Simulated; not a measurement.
Read the following structure.

```
Zn In Ga O
1.0
     3.36475    0.00000    0.00000
    -1.68238    2.91396    0.00000
     0.00000    0.00000   22.80662
Zn In Ga O
4 2 2 10
Direct
  0.33333 0.66667 0.63577
  0.33333 0.66667 0.86423
  0.66667 0.33333 0.13577
  0.66667 0.33333 0.36423
  0.00000 0.00000 0.50000
  0.00000 0.00000 0.00000
  0.00000 0.00000 0.75000
  0.00000 0.00000 0.25000
  0.33333 0.66667 0.54788
  0.00000 0.00000 0.66270
  0.33333 0.66667 0.75000
  0.00000 0.00000 0.83730
  0.33333 0.66667 0.95212
  0.66667 0.33333 0.04788
  0.00000 0.00000 0.16270
  0.66667 0.33333 0.25000
  0.00000 0.00000 0.33730
  0.66667 0.33333 0.45212
```

Q: What does this file describe?

A: The structure is one of Zn2InGaO5. Space group P6_3/mmc (No. 194), lattice primitive hexagonal. In the cell are 4 Zn, 2 In, 2 Ga, 10 O, which makes 2 formula units. Each Zn is bonded to four O in a tetrahedral arrangement at 2.00 to 2.04 Å. Each In atom has six O in a distorted octahedral arrangement at 2.23 Å around it. Each Ga atom is coordinated by five O in a trigonal bipyramidal arrangement at 1.94 to 1.99 Å. O takes three kinds of site: 4f with three In and one Zn in a distorted tetrahedral arrangement (2.23 Å to In, 2.00 Å to Zn); 4e with three Zn and one Ga in a tetrahedral arrangement (2.04 Å to Zn, 1.99 Å to Ga); 2d with three Ga in a trigonal planar arrangement at 1.94 Å. The bonds build a three-dimensional framework.

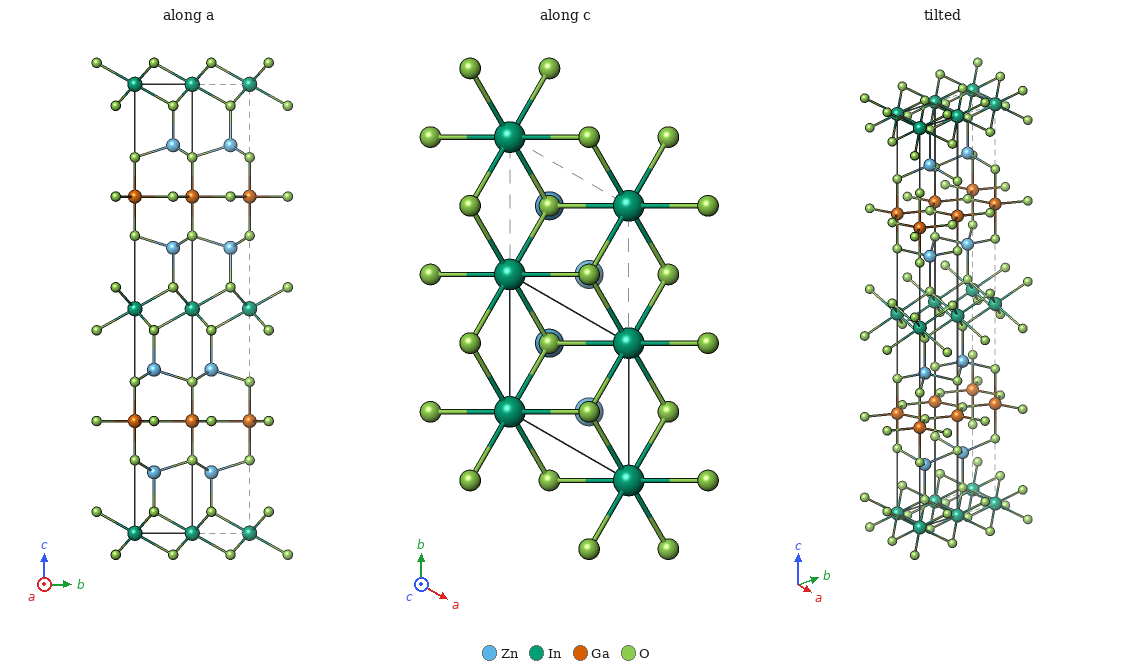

An orthographic ball-and-stick view of the structure, along the a axis, along the c axis and slightly off an axis. A block of 1×2×1 cells is shown, with one conventional unit cell in solid outline. A few atoms beyond the faces are included. Colours: zinc blue, indium teal, gallium orange, oxygen green.

Its origin is a structure listed in the Materials Project. It was relaxed at fixed volume with the program, DFT r2SCAN, scalar-relativistic, plane waves, PAW.

At this level of theory the run's own cell isn't at rest (stretched, at -9 GPa), so its distances can differ from those at equilibrium, the more so the softer the solid.

Run time: the r2SCAN fixed-volume relaxation behind this (18 atoms in its input) took 2.3 min of wall time on 4 threads of Intel Xeon Platinum 8259CL (Skylake/Cascade Lake), with a peak memory of 2 GiB. Command: `dft run input.yaml --threads 4 --pin off --max-ram 10240MiB --backend cpu --events-out ev --progress --plain --runs-dir out`. The host was shared, and the program was a development build.
